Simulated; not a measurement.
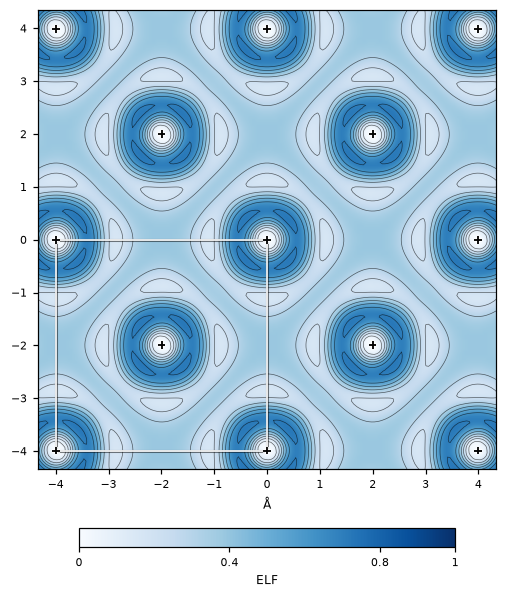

The electron localisation function on a plane through atoms (crosses mark nuclei in the plane).

These are results of DFT, LDA, PAW with the program's default frozen-core files, scalar-relativistic, not measurements.

Candidates:
A. BP, a = 3.18 Å, b = 3.18 Å, c = 8.02 Å, α = 90.00°, β = 90.00°, γ = 120.00°. Space group R3m; changed on purpose from its base cell (equal xy, yz and zx shear strains of +2 %, PAW files); computed pressure about −5 GPa in this cell.
B. W, a = 3.99 Å, b = 3.99 Å, c = 3.99 Å, α = 90.00°, β = 90.00°, γ = 90.00°. Space group Fm-3m; computed pressure about −4 GPa in this cell.

### Which system is this?

Candidate B: W on the (100) plane of the conventional cell, which holds W. W–W (2.82 Å): the ELF is about 0.35 at the midpoint.

Run times: of two timed runs behind this, the shorter took 2.6 s of wall time and the longer 9.9 s, on one thread of Arm Neoverse V2. The hosts were shared with other jobs. The program was a development build.
